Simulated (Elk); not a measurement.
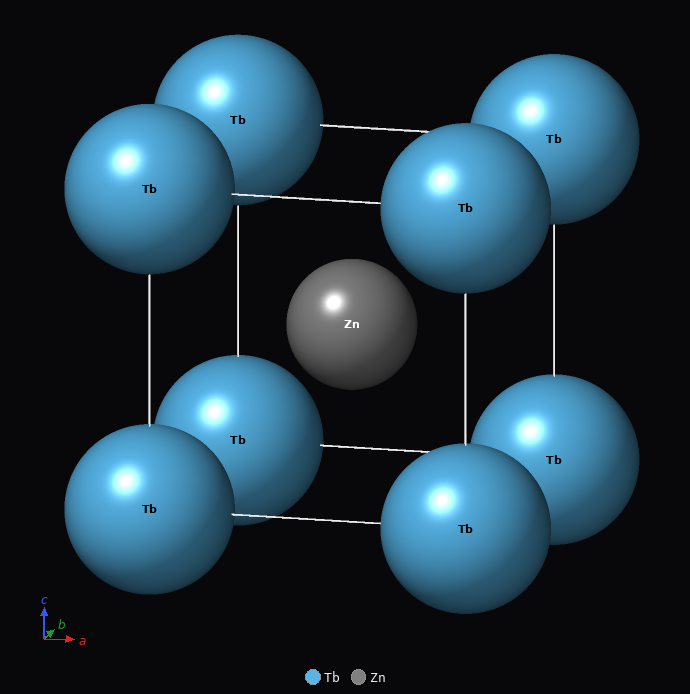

Structure drawing (spheres-only), viewed slightly off an axis. The conventional unit cell is outlined; an atom on or near a face, edge or corner is repeated at each equivalent position.

Cell parameters: a = 3.586 Å, b = 3.586 Å, c = 3.586 Å, α = 90.00°, β = 90.00°, γ = 90.00°.

### What is the formula unit?

TbZn. The cell holds 1 Tb, 1 Zn, counting shared atoms by their share.

### Name the space group.

Pm-3m (No. 221), with Tb on 1a and Zn on 1b.

### To which structure type does it belong?

Caesium chloride (CsCl, B2) type.

The structure comes from a structure listed in the Materials Project. The cell was then strained or its atoms displaced on purpose. It was set up as input for a calculation with Elk.

Timing: the Elk run behind this (2 atoms in its input) lasted 0.03 s of wall time on one thread (processor not recorded). Command: `OMP_NUM_THREADS=1 elk`.
